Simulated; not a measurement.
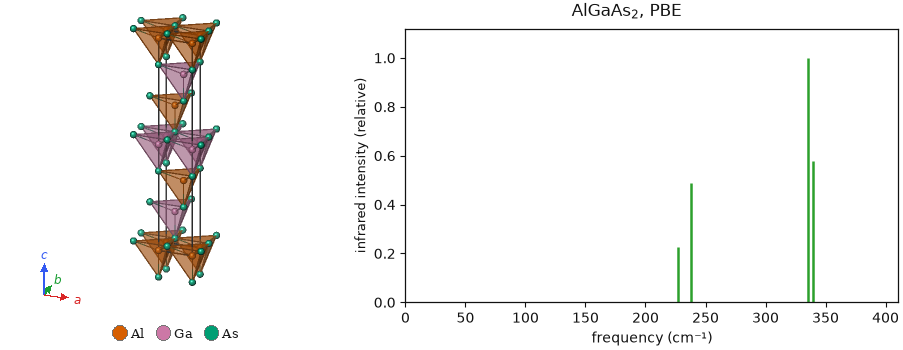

The picture above shows the infrared spectrum of the zone-centre phonons for AlGaAs₂, space group R3m (No. 160). The spectrum is scaled to its strongest line. These are zero-field (TO) frequencies; inactive modes don't show. The conventional cell is drawn beside the plot.

Starting cell:
```cif
data_structure
_symmetry_space_group_name_H-M 'P 1'
_symmetry_Int_Tables_number 1
_cell_length_a 7.0723
_cell_length_b 7.0723
_cell_length_c 7.0723
_cell_angle_alpha 33.566
_cell_angle_beta 33.566
_cell_angle_gamma 33.566
_cell_volume 96.32
loop_
_atom_site_label
_atom_site_type_symbol
_atom_site_fract_x
_atom_site_fract_y
_atom_site_fract_z
_atom_site_occupancy
Al1 Al 0.99974 0.99974 0.99974 1
Ga1 Ga 0.50015 0.50015 0.50015 1
As1 As 0.12463 0.12463 0.12463 1
As2 As 0.62548 0.62548 0.62548 1
```

Computed with an electronic-structure code: infrared-active and silent optical phonons at the zone centre of an insulator with atoms at rest in the given cell, intensity summed over the level, zero macroscopic field, imaginary frequencies are negative; PAW. Level: PBE, no spin polarisation.

wave cutoff 420 eV; k mesh 12×12×12; occupations fixed; volume relative to the relaxed cell 1.02.

This calculation gives: strongest infrared line 335.3 cm⁻¹ and highest clear line 339.9 cm⁻¹.

Now the cell is compressed by 3.9 % in volume, to 23.14 Å³/atom. Predict the effect.

The strongest infrared line rises from 335.3 to 352.4 cm⁻¹ (+5.1 %) and the highest clear line rises from 339.9 to 356.2 cm⁻¹ (+4.8 %). The shift of the strongest infrared line amounts to a Grüneisen parameter of 1.24.

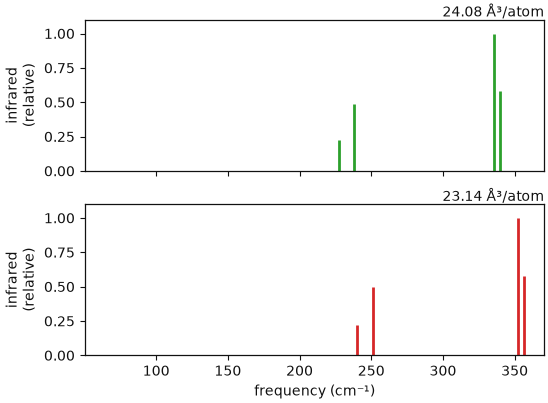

The two results together.

For 24.08 Å³/atom, limits of the calculation: a crossing between the sampled k points may be missed; response not fully shown to be converged on the k mesh.

For 23.14 Å³/atom, limits of the calculation: response not fully shown to be converged on the k mesh.

Run times: of two timed runs behind this (PBE phonon), the shorter needed 12 min of wall time and the longer 13 min, on 2 threads of Intel Xeon 6975P-C (Granite Rapids). Launch command: `dft run input.yaml --threads 2 --pin off --max-ram 7168MiB --backend cpu --events-out ev --progress --plain --runs-dir out`. The hosts were shared, so the times are rough. The program was a development build.
